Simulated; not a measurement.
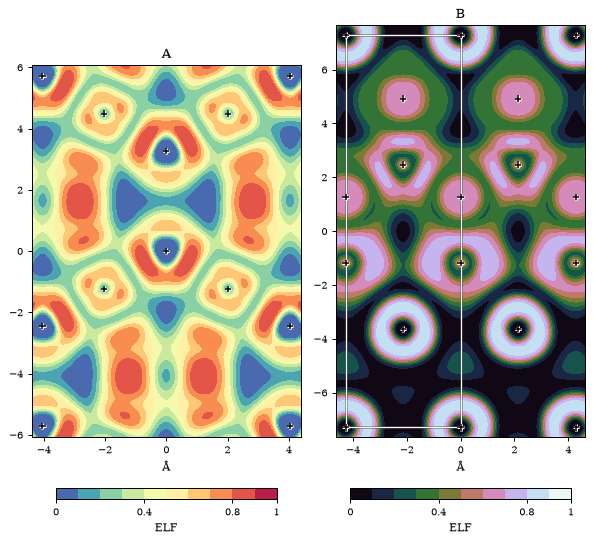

The electron localisation function of 2 systems, each on a plane through atoms (crosses mark nuclei in the plane).

These are results of DFT r2SCAN, scalar-relativistic, plane waves, PAW, not measurements.

System 1: LaP₁₂Ru₄, the (011) plane of the conventional cell. Space group Im-3; a structure from a database of computed crystals, not necessarily the ambient phase; computed without spin polarisation.

```yaml
crystal:
  lattice:
    - [8.08483, 0.00000, 0.00000]
    - [0.00000, 8.08483, 0.00000]
    - [0.00000, 0.00000, 8.08483]
  atoms:
    - { symbol: La, position: [0.00000, 0.00000, 0.00000] }
    - { symbol: La, position: [0.50000, 0.50000, 0.50000] }
    - { symbol: P, position: [0.14171, 0.35612, 0.50000] }
    - { symbol: P, position: [0.64171, 0.85612, 0.00000] }
    - { symbol: P, position: [0.35829, 0.85612, 0.00000] }
    - { symbol: P, position: [0.85829, 0.35612, 0.50000] }
    - { symbol: P, position: [0.64171, 0.14388, 0.00000] }
    - { symbol: P, position: [0.14171, 0.64388, 0.50000] }
    - { symbol: P, position: [0.14388, 0.00000, 0.35829] }
    - { symbol: P, position: [0.64388, 0.50000, 0.85829] }
    - { symbol: P, position: [0.00000, 0.35829, 0.14388] }
    - { symbol: P, position: [0.50000, 0.85829, 0.64388] }
    - { symbol: P, position: [0.35829, 0.14388, 0.00000] }
    - { symbol: P, position: [0.85829, 0.64388, 0.50000] }
    - { symbol: P, position: [0.14388, 0.00000, 0.64171] }
    - { symbol: P, position: [0.64388, 0.50000, 0.14171] }
    - { symbol: P, position: [0.00000, 0.35829, 0.85612] }
    - { symbol: P, position: [0.50000, 0.85829, 0.35612] }
    - { symbol: P, position: [0.35612, 0.50000, 0.14171] }
    - { symbol: P, position: [0.85612, 0.00000, 0.64171] }
    - { symbol: P, position: [0.00000, 0.64171, 0.14388] }
    - { symbol: P, position: [0.50000, 0.14171, 0.64388] }
    - { symbol: P, position: [0.85612, 0.00000, 0.35829] }
    - { symbol: P, position: [0.35612, 0.50000, 0.85829] }
    - { symbol: P, position: [0.50000, 0.14171, 0.35612] }
    - { symbol: P, position: [0.00000, 0.64171, 0.85612] }
    - { symbol: Ru, position: [0.25000, 0.25000, 0.75000] }
    - { symbol: Ru, position: [0.75000, 0.75000, 0.25000] }
    - { symbol: Ru, position: [0.25000, 0.75000, 0.25000] }
    - { symbol: Ru, position: [0.75000, 0.25000, 0.75000] }
    - { symbol: Ru, position: [0.75000, 0.25000, 0.25000] }
    - { symbol: Ru, position: [0.25000, 0.75000, 0.75000] }
    - { symbol: Ru, position: [0.25000, 0.25000, 0.25000] }
    - { symbol: Ru, position: [0.75000, 0.75000, 0.75000] }
```

System 2: LaSiPt, the (100) plane of the conventional cell. Space group I4₁md; a structure from a database of computed crystals, not necessarily the ambient phase.

Q: Which map belongs to which system?

A: Panel A is system 1, LaP₁₂Ru₄: the plane holds P and Ru. P–Ru (2.36 Å): the ELF peaks at about 0.90 in the valence shell of P, 0.7 Å from its nucleus, and is about 0.45 at the midpoint. Panel B is system 2, LaSiPt: the plane holds La, Si and Pt. Si–Pt (2.45 Å): the ELF peaks at about 0.75 in the valence shell of Si, 0.9 Å from its nucleus, and is about 0.45 at the midpoint.

Wall-clock times: r2SCAN single point (17 atoms), 50 s on 8 threads of Intel Xeon Platinum 8375C (Ice Lake); r2SCAN cell relaxation (6 atoms), 7.1 min on 4 threads of Arm Neoverse N1. Launch command of the longer: `dft run input.yaml --threads 4 --pin off --max-ram 10240MiB --backend cpu --events-out ev --progress --plain --runs-dir out`. The times give a sense of scale, and aren't a controlled comparison. The hosts were shared, and the program was a development build.
